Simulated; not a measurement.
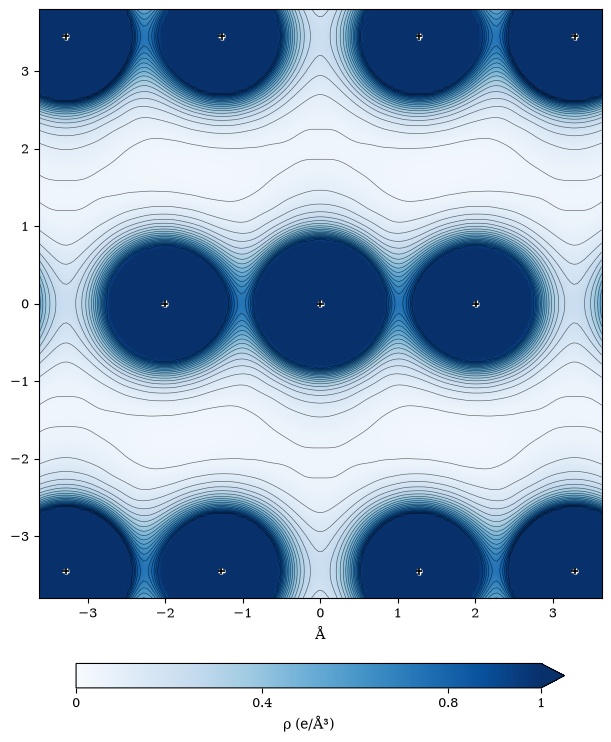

The valence electron density on a plane through atoms (crosses mark nuclei in the plane).

These are results of an electronic-structure code, DFT r2SCAN, scalar-relativistic, plane waves, PAW, not measurements.

Candidates:
A. WS$_{2}$, a = 3.13 Å, b = 3.13 Å, c = 17.51 Å, α = 90.00°, β = 90.00°, γ = 120.00°. Space group P-6m2; a cell that goes back to a database of computed crystals (as listed there, or changed since), not necessarily the ambient phase; not relaxed (largest force 0.7 eV/Å).
B. SnO$_{2}$, a = 6.56 Å, b = 6.90 Å, c = 3.20 Å, α = 90.00°, β = 90.00°, γ = 90.00°. Space group Cmmm; a structure from a database of computed crystals, not necessarily the ambient phase; changed on purpose from its base cell (strain -0.0500 x Voigt [0, 0, 0, 0, 0, 1], atoms carried along).

**Which system is this?**

Candidate B: SnO$_{2}$ on the (001) plane of the conventional cell, which holds Sn and O. Sn–O (2.01 Å): ρ is about 0.73 e/Å³ halfway.

Cost: of two timed runs behind this (r2SCAN single point; inputs of 3 to 6 atoms), the shorter took 18 s of wall time and the longer 61 s, on one thread of Arm Neoverse V2 or Intel Xeon at 2.5 GHz (Skylake/Cascade Lake). The hosts were shared, and the program was a development build.
